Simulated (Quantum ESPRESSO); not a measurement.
Band-structure run, with input and output: Ga2O3 (part 2 of 3)

The same run, continued: Ga2O3 (10 atoms in the cell); Kohn-Sham DFT of a periodic cell, OLYP, PseudoDojo 0.4.1 SR PBE standard, no spin polarisation (Quantum ESPRESSO 7.5); cutoff 1142.88 eV, 6×6×4 k-mesh, fermi-dirac of 0.05 eV. The structure derives from an entry of the Crystallography Open Database.

Geometry of the input (Å; fractional positions):
```
6.1070  -1.5186  0.0000
6.1070  1.5186  0.0000
-1.3860  0.0000  5.6300
Ga 0.3413  0.3413  0.6860
Ga 0.6587  0.6587  0.3140
Ga 0.9095  0.9095  0.2054
Ga 0.0905  0.0905  0.7946
O  0.5041  0.5041  0.7434
O  0.4959  0.4959  0.2566
O  0.8267  0.8267  0.4368
O  0.1733  0.1733  0.5632
O  0.8355  0.8355  0.8902
O  0.1645  0.1645  0.1098
```

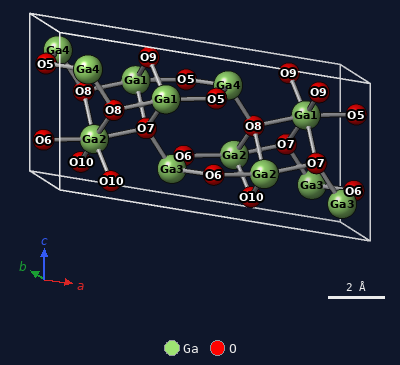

**Figure 1.** The structure (ball-and-stick view of the cell 2 times as large as that of the calculation, set on its symmetry axes, seen slightly off an axis; atoms are numbered from 1 in the order of the input).

### Output, continued
```
     iteration # 10     ecut=    84.00 Ry     beta= 0.50
     Davidson diagonalization with overlap
     ethr =  8.76E-10,  avg # of iterations =  2.0

     total energy              =    -813.94075720 Ry
     estimated scf accuracy    <       0.00000006 Ry

     iteration # 11     ecut=    84.00 Ry     beta= 0.50
     Davidson diagonalization with overlap
     ethr =  6.80E-11,  avg # of iterations =  2.0

     total energy              =    -813.94075724 Ry
     estimated scf accuracy    <          5.8E-09 Ry

     iteration # 12     ecut=    84.00 Ry     beta= 0.50
     Davidson diagonalization with overlap
     ethr =  6.63E-12,  avg # of iterations =  2.0

     End of self-consistent calculation

          k = 0.0000 0.0000 0.0000 (  9163 PWs)   bands (ev):

    -9.6108  -8.5398  -8.5073  -8.3723  -7.8987  -7.8979  -4.2055  -4.1952
    -4.1906  -4.1219  -4.0024  -3.9959  -3.9892  -3.9805  -3.9227  -3.8364
    -3.8216  -3.8056  -3.7587  -3.7501  -3.7497  -3.7188  -3.6999  -3.5753
    -3.3865  -3.3313   2.3707   3.4368   4.5539   5.1459   5.8058   6.5582
     6.6960   7.0469   7.2591   7.2765   7.5865   7.6513   8.2160   8.4892
     8.5268   8.7415   8.9197   9.1621  12.1097  15.3177  16.3695  16.4267
    17.4741  18.3937  18.9931  19.1572  20.9804  22.0087  22.2877  22.5093
    22.5867

          k = 0.0000 0.0000 0.2794 (  9164 PWs)   bands (ev):

    -9.5076  -8.7061  -8.5162  -8.3000  -7.9772  -7.8540  -4.1965  -4.1917
    -4.1905  -4.1189  -4.0799  -4.0289  -3.9716  -3.9567  -3.9133  -3.8587
    -3.8436  -3.8027  -3.7887  -3.7480  -3.7478  -3.7005  -3.6984  -3.5353
    -3.5007  -3.1501   2.6373   3.6962   4.2760   5.1722   5.9475   6.5806
     6.8616   6.8974   7.1460   7.2449   7.4131   7.6314   7.9714   8.3564
     8.5419   8.5972   8.7674   8.9450  12.9657  15.4673  16.1106  16.6057
    17.3302  18.2244  18.9746  19.4560  21.3841  22.0055  22.0722  22.3749
    22.6841

          k = 0.0000 0.0000-0.5589 (  9192 PWs)   bands (ev):

    -9.3468  -8.9134  -8.5237  -8.2385  -8.0120  -7.8609  -4.1974  -4.1932
    -4.1649  -4.1438  -4.0946  -4.0888  -3.9415  -3.9147  -3.9128  -3.8902
    -3.8884  -3.8125  -3.7776  -3.7607  -3.7465  -3.6973  -3.6656  -3.5767
    -3.4906  -3.0520   3.2396   3.4593   4.3064   5.0715   6.0718   6.6314
     6.6923   6.9305   7.1865   7.2318   7.3528   7.6561   7.6836   7.8246
     8.5545   8.6017   8.6593   8.9114  14.3674  14.4940  16.3165  16.8392
    17.4614  17.5679  19.4965  19.5891  21.3128  21.4199  22.1579  22.9316
    23.2119

          k = 0.0859 0.3453 0.0211 (  9164 PWs)   bands (ev):

    -9.4081  -8.4985  -8.4607  -8.2593  -7.9159  -7.9084  -4.1956  -4.1812
    -4.1161  -4.0763  -4.0441  -4.0253  -3.9621  -3.9373  -3.9280  -3.9028
    -3.8653  -3.8003  -3.7839  -3.7402  -3.7354  -3.5979  -3.5466  -3.4581
    -3.4029  -3.1789   2.5021   3.4403   3.9992   4.9495   5.6334   6.2292
     6.4676   6.6792   6.8853   7.2252   7.3559   7.5393   7.6421   8.0763
     8.2440   8.6111   8.8000   9.1535  13.3459  15.7253  16.6240  17.2585
    18.1572  18.3600  19.1545  19.7546  20.6350  20.8979  20.9580  22.2102
    22.3816

          k = 0.0859 0.3453 0.3006 (  9170 PWs)   bands (ev):

    -9.2987  -8.6504  -8.4755  -8.1993  -7.9817  -7.8723  -4.1826  -4.1758
    -4.1200  -4.0825  -4.0532  -4.0285  -3.9633  -3.9563  -3.9247  -3.8991
    -3.8613  -3.7963  -3.7879  -3.7396  -3.7288  -3.6741  -3.5741  -3.4641
    -3.3942  -3.0789   2.7059   3.7163   4.0483   5.1263   5.6855   5.9404
     6.2376   6.5781   6.6378   7.0064   7.3258   7.5420   7.8338   7.9925
     8.2572   8.5708   8.7719   8.9568  13.9961  15.7858  16.4357  17.3145
    18.3133  18.7054  19.1966  19.4395  20.6554  21.1398  21.6415  21.9350
    22.4468

          k = 0.0859 0.3453-0.5377 (  9168 PWs)   bands (ev):

    -9.1728  -8.7835  -8.4589  -8.1761  -8.0311  -7.8816  -4.1705  -4.1659
    -4.1214  -4.1062  -4.0547  -4.0443  -3.9478  -3.9443  -3.9318  -3.9120
    -3.8654  -3.8005  -3.7813  -3.7521  -3.7288  -3.7164  -3.6063  -3.4324
    -3.3807  -3.0459   3.2898   3.5139   4.5319   5.0526   5.5008   5.6851
     5.9320   6.2935   6.8836   7.0404   7.1545   7.5696   7.7438   8.0200
     8.2504   8.3618   8.7378   8.9399  14.9257  15.1334  16.8756  17.3288
    18.3255  18.3452  19.9270  20.0727  20.5744  20.8000  21.4214  21.6301
    22.7510

          k = 0.0859 0.3453-0.2583 (  9182 PWs)   bands (ev):

    -9.3307  -8.5775  -8.4429  -8.2497  -8.0033  -7.8731  -4.1844  -4.1774
    -4.1195  -4.0843  -4.0516  -4.0261  -3.9624  -3.9559  -3.9172  -3.9052
    -3.8692  -3.7974  -3.7769  -3.7493  -3.7321  -3.6772  -3.5664  -3.4762
    -3.3417  -3.1299   2.8298   3.7058   4.0201   4.9416   5.5720   5.9774
     6.3563   6.5715   6.7433   7.1784   7.3844   7.4569   7.7739   7.8709
     8.2391   8.5834   8.8194   8.9210  13.8726  15.8399  16.6255  17.4038
    17.8979  18.5847  19.5323  19.7156  20.9410  21.0474  21.2991  21.7629
    22.1818

          k = 0.1717 0.6907 0.0423 (  9157 PWs)   bands (ev):

    -8.9213  -8.4127  -8.3214  -8.1526  -7.9314  -7.9252  -4.1223  -4.0802
    -4.0639  -4.0522  -4.0186  -4.0043  -3.9785  -3.9753  -3.9094  -3.8739
    -3.8623  -3.7698  -3.7626  -3.7454  -3.7254  -3.6311  -3.3647  -3.2478
    -3.0938  -2.9751   2.6818   3.0827   3.2225   4.2858   4.8709   5.6157
     5.7728   5.8277   6.5535   6.6328   6.8733   7.2982   7.9761   8.0329
     8.2027   8.4898   8.6197   9.1052  15.3064  15.7926  16.4086  17.3752
    18.5898  18.8829  19.1300  19.7797  20.2811  20.7838  21.3890  21.9523
    22.6598

          k = 0.1717 0.6907 0.3217 (  9150 PWs)   bands (ev):

    -8.8360  -8.4762  -8.3400  -8.1351  -7.9772  -7.9098  -4.1165  -4.0882
    -4.0502  -4.0350  -4.0118  -3.9997  -3.9829  -3.9741  -3.9215  -3.8646
    -3.8538  -3.7754  -3.7604  -3.7402  -3.7178  -3.6621  -3.4064  -3.2180
    -3.0850  -3.0706   2.9291   3.2473   3.6559   4.4036   4.6941   4.9966
     5.6041   5.9688   6.0937   6.8793   6.9690   7.2141   7.8608   7.9932
     8.3567   8.4772   8.6230   8.9189  15.6550  15.7621  16.7667  17.6705
    18.6442  18.8295  19.3548  19.8539  20.3594  20.5042  21.6017  22.0794
    22.3945

          k = 0.1717 0.6907-0.5166 (  9157 PWs)   bands (ev):

    -8.7636  -8.5204  -8.3261  -8.1239  -8.0218  -7.9263  -4.1053  -4.0986
    -4.0441  -4.0351  -4.0078  -3.9907  -3.9676  -3.9481  -3.9190  -3.8669
    -3.8216  -3.7992  -3.7463  -3.7370  -3.7033  -3.6686  -3.5243  -3.2967
    -3.1434  -2.9872   3.2435   3.3084   4.0516   4.2190   4.8651   5.0673
     5.3116   5.7437   6.2383   6.5940   7.0134   7.1624   7.8373   7.9385
     8.0761   8.3627   8.6134   8.8277  15.8384  16.1855  17.5049  17.7119
    18.8856  18.9383  19.0651  19.7805  20.4982  21.0487  21.2693  21.7853
    22.2758

          k = 0.1717 0.6907-0.2372 (  9161 PWs)   bands (ev):

    -8.8774  -8.3862  -8.3516  -8.1381  -8.0059  -7.9131  -4.1194  -4.0845
    -4.0609  -4.0304  -4.0110  -3.9935  -3.9761  -3.9689  -3.9030  -3.8767
    -3.8487  -3.7784  -3.7519  -3.7401  -3.7320  -3.5811  -3.4941  -3.3457
    -3.0993  -2.9392   2.8752   3.1617   3.5057   4.3728   4.9415   5.3638
     5.4892   6.0340   6.3949   6.6831   7.0771   7.3451   7.6774   7.7531
     8.1326   8.2583   8.7162   8.9192  15.5933  16.1664  17.0020  17.4178
    18.5604  19.0113  19.4161  19.5873  20.4221  20.9693  21.3478  21.7742
    22.3172

          k =-0.2576-1.0360-0.0634 (  9164 PWs)   bands (ev):

    -8.5673  -8.3675  -8.2663  -8.1962  -7.9306  -7.9226  -4.0853  -4.0755
    -4.0558  -4.0382  -4.0368  -3.9989  -3.9282  -3.9192  -3.9171  -3.8888
    -3.7937  -3.7386  -3.7346  -3.7114  -3.7012  -3.6879  -3.3517  -3.2014
    -2.8744  -2.8506   2.5356   2.7922   3.1673   3.7064   4.3568   5.1468
     5.6718   5.9125   6.1291   6.1681   7.1149   7.3632   7.7404   7.9270
     8.4288   8.5073   8.7392   9.0587  15.3651  16.1662  16.8202  17.1034
    17.6758  18.2875  19.5718  20.1168  20.9316  21.0453  21.6483  22.0527
    22.6063

          k =-0.2576-1.0360 0.2160 (  9150 PWs)   bands (ev):

    -8.5302  -8.3736  -8.2490  -8.2103  -7.9493  -7.9369  -4.0847  -4.0679
    -4.0465  -4.0410  -4.0157  -3.9947  -3.9389  -3.9216  -3.8948  -3.8845
    -3.7844  -3.7419  -3.7278  -3.7163  -3.6924  -3.6853  -3.3363  -3.2256
    -2.9671  -2.9361   2.7020   3.0297   3.3250   3.6866   4.4960   4.8680
     5.4350   5.8549   6.1919   6.4662   7.0961   7.2732   7.8004   7.9114
     8.0941   8.3973   8.6391   8.8296  15.7451  16.7393  17.1337  17.2104
    17.7060  18.4275  19.2987  20.2270  20.5906  21.1915  21.7681  22.0492
    22.1697

          k =-0.2576-1.0360-0.6223 (  9148 PWs)   bands (ev):

    -8.4612  -8.4186  -8.2237  -8.2208  -7.9707  -7.9529  -4.0776  -4.0686
    -4.0500  -4.0464  -3.9784  -3.9705  -3.9515  -3.9295  -3.8854  -3.8718
    -3.7723  -3.7668  -3.7133  -3.7068  -3.6847  -3.6784  -3.2967  -3.2831
    -3.0431  -3.0382   2.9687   3.2103   3.5297   3.5558   4.6013   4.7725
     5.4452   5.6382   6.4238   6.5603   6.8332   6.9232   7.9179   7.9691
     8.1283   8.2126   8.4996   8.5742  16.5253  16.5614  17.4394  17.6190
    18.1517  18.7091  18.9025  19.3421  20.9198  21.3958  21.7476  21.8797
    22.1362

          k = 0.1717 0.0000 0.0423 (  9133 PWs)   bands (ev):

    -9.5619  -8.6788  -8.5302  -8.2669  -7.9047  -7.8944  -4.2069  -4.1969
    -4.1905  -4.1220  -4.0101  -3.9924  -3.9877  -3.9777  -3.9332  -3.8511
    -3.8362  -3.8220  -3.7784  -3.7496  -3.7479  -3.6990  -3.6918  -3.5953
    -3.5213  -3.0863   2.3785   3.3696   4.4323   5.4280   5.9009   6.3478
     6.6576   6.9612   7.2841   7.2865   7.5740   7.9443   8.1573   8.4870
     8.5249   8.6419   8.7117   9.1335  12.4920  15.2457  16.1423  16.4086
    17.5209  18.2208  18.8739  19.3690  20.9332  22.0327  22.0980  22.4278
    22.7969

          k = 0.1717 0.0000 0.3217 (  9167 PWs)   bands (ev):

    -9.4283  -8.8199  -8.5877  -8.2130  -7.9783  -7.8443  -4.1985  -4.1910
    -4.1890  -4.1199  -4.0725  -4.0345  -3.9761  -3.9534  -3.9344  -3.8576
    -3.8450  -3.8279  -3.7763  -3.7564  -3.7457  -3.7301  -3.6974  -3.5765
    -3.5142  -2.9734   2.5422   3.6089   4.2596   5.6170   6.0884   6.3808
     6.4853   7.0984   7.1414   7.2515   7.4913   7.7622   7.8311   8.1751
     8.5327   8.5551   8.5947   9.0646  13.3873  15.5105  15.8412  16.3351
    17.6880  17.9093  18.9321  19.4410  21.4943  21.7911  22.3090  22.5295
    22.7803

          k = 0.1717 0.0000-0.5166 (  9207 PWs)   bands (ev):

    -9.3222  -8.8838  -8.5768  -8.2419  -8.0345  -7.8471  -4.1986  -4.1946
    -4.1664  -4.1488  -4.0991  -4.0893  -3.9397  -3.9378  -3.9137  -3.8921
    -3.8850  -3.8469  -3.8037  -3.7656  -3.7462  -3.7129  -3.6970  -3.5771
    -3.3680  -2.9995   3.2744   3.6031   4.3162   4.9014   6.0754   6.5139
     6.6416   6.7729   6.9177   7.2104   7.3498   7.7686   7.9183   8.0724
     8.5307   8.5348   8.6413   9.0412  14.3794  14.6817  16.0798  16.7104
    17.3362  17.5573  19.4594  19.6523  21.3185  21.5278  22.2569  22.9275
    22.9873

          k = 0.1717 0.0000-0.2372 (  9162 PWs)   bands (ev):

    -9.4982  -8.6332  -8.5610  -8.3238  -8.0083  -7.8475  -4.1969  -4.1958
    -4.1943  -4.1208  -4.0877  -4.0309  -3.9678  -3.9585  -3.9304  -3.8712
    -3.8584  -3.8423  -3.7955  -3.7539  -3.7483  -3.7094  -3.6984  -3.5981
    -3.2337  -3.2154   2.8411   3.7421   4.1510   5.1219   5.7652   6.5747
     6.6155   6.8775   6.9984   7.1221   7.4560   8.0639   8.0815   8.5122
     8.5366   8.5724   8.6488   9.0662  13.0271  15.3503  16.1589  16.5984
    16.9659  18.2565  19.0785  19.4563  21.1247  22.1814  22.2274  22.3199
    22.7460

          k = 0.2576 0.3453 0.0634 (  9151 PWs)   bands (ev):

    -9.3192  -8.6919  -8.4523  -8.1774  -7.9195  -7.9055  -4.2052  -4.1823
    -4.1070  -4.0757  -4.0450  -4.0271  -3.9738  -3.9457  -3.9341  -3.9072
    -3.8650  -3.8279  -3.7792  -3.7691  -3.7329  -3.6942  -3.5321  -3.4624
    -3.3746  -2.9870   2.5342   3.3422   4.1341   5.1973   5.6517   5.9051
     6.2393   6.5351   6.6859   7.1433   7.4856   7.6661   7.8430   8.2428
     8.2696   8.5218   8.8374   9.1177  13.7117  15.5195  16.5160  16.9404
    18.0660  18.4460  19.0123  19.8491  20.4402  20.8011  21.3275  22.3798
    22.6597

          k = 0.2576 0.3453 0.3429 (  9165 PWs)   bands (ev):

    -9.1892  -8.7776  -8.5197  -8.1479  -7.9985  -7.8600  -4.1922  -4.1763
    -4.1133  -4.0818  -4.0521  -4.0315  -3.9688  -3.9594  -3.9421  -3.9005
    -3.8681  -3.8266  -3.7940  -3.7520  -3.7324  -3.7025  -3.6574  -3.4228
    -3.3284  -2.9336   2.7163   3.6729   4.1972   5.3133   5.7123   5.8419
     5.9342   6.4646   6.5698   6.7139   7.3583   7.7019   7.9795   8.1161
     8.3050   8.4985   8.6891   9.0887  14.4171  15.7211  16.0675  17.0020
    18.3335  18.7168  19.0698  19.4384  20.5011  21.3425  21.5696  22.4617
    22.7025

          k = 0.2576 0.3453-0.4955 (  9167 PWs)   bands (ev):

    -9.1278  -8.7415  -8.5354  -8.1821  -8.0680  -7.8636  -4.1799  -4.1693
    -4.1205  -4.1044  -4.0495  -4.0464  -3.9580  -3.9469  -3.9312  -3.9274
    -3.8771  -3.8245  -3.7855  -3.7577  -3.7349  -3.7163  -3.6910  -3.5041
    -3.1863  -2.9626   3.4072   3.7229   4.4760   4.7071   5.5217   5.6665
     5.9949   6.4259   6.6837   6.7187   7.2305   7.4952   7.8869   8.0801
     8.2583   8.4564   8.6362   9.0964  15.0139  15.4469  16.4975  17.1090
    18.0251  18.2571  20.0256  20.1138  20.7888  21.0071  21.5353  21.9172
    22.6389

          k = 0.2576 0.3453-0.2160 (  9166 PWs)   bands (ev):

    -9.2801  -8.5710  -8.5224  -8.2135  -8.0410  -7.8633  -4.1968  -4.1790
    -4.1103  -4.0890  -4.0445  -4.0304  -3.9670  -3.9597  -3.9312  -3.9130
    -3.8754  -3.8222  -3.7758  -3.7580  -3.7432  -3.6913  -3.6419  -3.5272
    -3.1366  -3.0732   3.0122   3.6759   3.9607   5.0763   5.4831   5.7226
     6.3907   6.4496   6.8287   6.9605   7.1984   7.6592   7.7436   8.1561
     8.2717   8.5298   8.7248   9.0546  14.0759  15.8293  16.6236  17.0999
    17.6047  18.4321  19.6344  19.9657  20.9071  21.0170  21.4123  22.0079
    22.3662

          k =-0.1717-1.3814-0.0423 (  9161 PWs)   bands (ev):

    -8.8275  -8.5415  -8.3011  -8.1538  -7.9280  -7.9213  -4.1150  -4.0803
    -4.0737  -4.0541  -4.0168  -4.0082  -3.9787  -3.9712  -3.9328  -3.8933
    -3.8614  -3.7730  -3.7656  -3.7531  -3.7206  -3.7014  -3.3259  -3.1345
    -3.1105  -2.9785   2.8433   3.1385   3.3743   4.2888   4.5678   5.5141
     5.6069   5.8812   6.1229   6.6407   7.0412   7.2540   7.9992   8.2244
     8.3681   8.5407   8.7556   9.0971  15.3791  15.7241  16.0464  17.2491
    18.6016  18.8267  19.2675  19.9454  20.4745  20.6652  21.3818  21.9944
    22.4716

          k =-0.1717-1.3814 0.2372 (  9141 PWs)   bands (ev):

    -8.7334  -8.5753  -8.3433  -8.1406  -7.9842  -7.9050  -4.1104  -4.0949
    -4.0454  -4.0361  -4.0143  -4.0024  -3.9764  -3.9727  -3.9345  -3.8891
    -3.8558  -3.7807  -3.7616  -3.7416  -3.7121  -3.7097  -3.4446  -3.1670
    -3.0902  -2.9866   3.0959   3.4819   3.6013   4.1018   4.6717   5.1188
     5.5352   5.8391   5.9339   6.6870   7.1561   7.2957   7.7736   8.1558
     8.3780   8.4962   8.6187   8.9466  15.8137  15.8856  16.3616  17.3953
    18.5279  19.0618  19.3998  20.0105  20.4042  20.6893  21.6582  22.0148
    22.3480

          k =-0.1717-1.3814-0.6012 (  9157 PWs)   bands (ev):

    -8.7112  -8.5059  -8.3735  -8.1401  -8.0385  -7.9191  -4.1073  -4.0959
    -4.0505  -4.0311  -4.0029  -3.9863  -3.9629  -3.9500  -3.9332  -3.8653
    -3.8282  -3.8055  -3.7503  -3.7359  -3.7005  -3.6710  -3.5988  -3.3777
    -3.0346  -2.9140   3.3809   3.5266   3.8562   4.0774   4.8791   5.0532
     5.2597   5.8880   6.3252   6.4090   6.9598   7.2438   7.8199   7.8637
     8.1883   8.2922   8.4877   8.8603  16.0322  16.4958  17.1142  17.4236
    18.6148  18.8283  19.4382  19.8371  20.8963  21.1667  21.5403  22.0409
    22.1355

          k =-0.1717-1.3814-0.3217 (  9155 PWs)   bands (ev):

    -8.8101  -8.4599  -8.3464  -8.1432  -8.0116  -7.9084  -4.1163  -4.0898
    -4.0616  -4.0267  -4.0027  -3.9962  -3.9756  -3.9693  -3.9309  -3.8688
    -3.8655  -3.7755  -3.7561  -3.7471  -3.7297  -3.6631  -3.4936  -3.3149
    -3.0301  -2.9131   3.0483   3.3417   3.4141   4.3034   4.7801   5.3065
     5.5088   5.9100   6.3417   6.6588   6.9827   7.4369   7.7031   7.8848
     8.0416   8.3775   8.7067   8.9553  15.7179  16.2360  16.6461  17.3346
    18.4579  18.8054  19.5210  19.8759  20.8471  20.9734  21.2273  21.8993
    22.2460

          k =-0.0859-1.0360-0.0211 (  9147 PWs)   bands (ev):
```

The OLYP band structure behind this (10 atoms in its input) took 26 min (wall time) on one thread of Arm Neoverse V1. The host was shared with other jobs.
